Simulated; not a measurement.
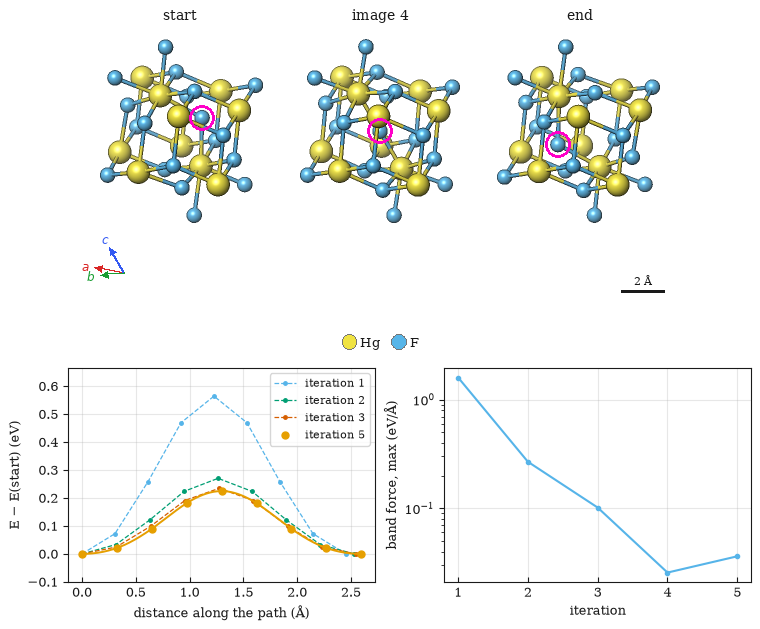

A nudged-elastic-band calculation for a defect cell of composition Hg₈F₁₅ (cell charge +1) with an F vacancy (23 atoms in the cell). Images are numbered from 0 (start) to 8 (end). The plot follows the band through its iterations. A ball-and-stick model of the atoms within 4.8 Å of the middle of the path, seen from a free direction. The moving atom is ringed, with any periodic copies. Bonds to atoms that aren't drawn are left out.

These are results of DFT PBE+D3(BJ), scalar-relativistic, plane waves, PAW, not measurements. Run with plane-wave cutoff 420 eV; k-point mesh 4 × 4 × 4; Gaussian smearing 0.05 eV; 7 movable images; climbing image from the first iteration; force threshold 0.05 eV/Å; iteration limit 60.

### How did the profile develop, and is the result final?

The run is converged, with reservations. The band converged in 5 iterations. The largest component of the band force went from 1.6 to 0.036 eV/Å. The climbing image converged on the top of the path. Its curvatures weren't checked. The first iteration put the highest image at 0.564 eV. The barrier is about 0.225 eV in both directions, with image 4 at the top; the ends have the same energy.

Limits of the set-up: the periodic images lie only 7.9 Å apart, so the values are limited by the cell's size; the cell is charged, on a uniform background, and energies carry no finite-size correction.

Run time: the PBE+D3(BJ) path search behind this (23 atoms in its input) needed 38 min (wall time) on 4 threads of Arm Neoverse V1, with a peak memory of 7.3 GiB. The command was `dft run input.yaml --threads 4 --pin off --max-ram 9216MiB --backend cpu --events-out ev --progress --plain --runs-dir out`. The host was shared with other jobs. The program was a development build.
